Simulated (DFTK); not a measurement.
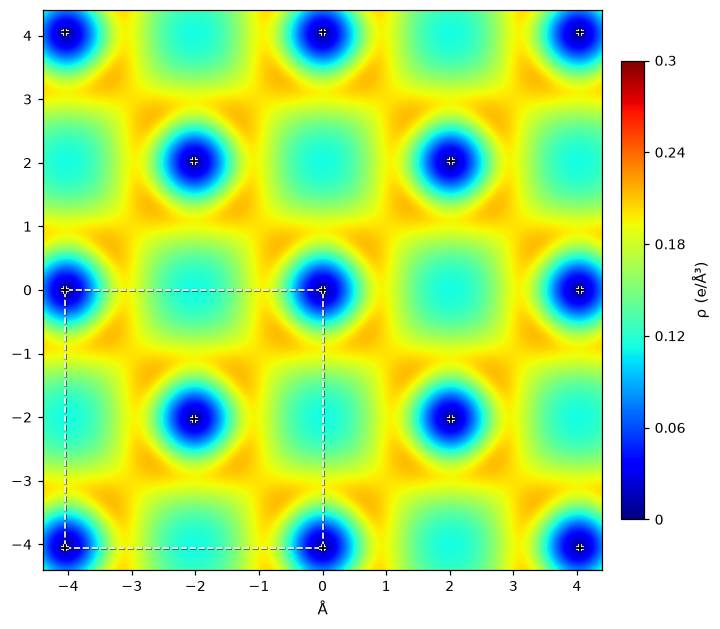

The valence electron density on a plane through atoms (crosses mark nuclei in the plane).

The calculation used DFTK, Kohn-Sham DFT of a periodic cell, PBEsol, dojo.nc.sr.PBEsol.v0_4_1.standard.upf.

Candidates:
A. Te₂Pt, a = 4.01 Å, b = 4.01 Å, c = 5.20 Å, α = 90.00°, β = 90.00°, γ = 120.00°. Space group P-3m1; not relaxed (largest force 0.8 eV/Å); computed pressure about 4 GPa in this cell.
B. Al, a = 4.05 Å, b = 4.05 Å, c = 4.05 Å, α = 90.00°, β = 90.00°, γ = 90.00°. Space group Fm-3m; computed pressure about −2 GPa in this cell.
C. Si, a = 2.62 Å, b = 2.62 Å, c = 2.47 Å, α = 90.00°, β = 90.00°, γ = 120.00°. Space group P6/mmm; a cell that goes back to a database of computed crystals (as listed there, or changed since), not necessarily the ambient phase.

> Which candidate gave the map?

Candidate B: Al on the (010) plane of the conventional cell, which holds Al. Al–Al (2.86 Å): ρ at the midpoint is about 0.2 e/Å³.

Cost: 3 timed runs behind this (PBEsol single point) needed 25 s to 4.7 min of wall time each, on one thread of AMD EPYC 9R45 (Zen 5) or Intel Xeon 6975P-C (Granite Rapids). Launch command: `julia --threads=1 run.jl`. The hosts were shared with other jobs, which can slow a run.
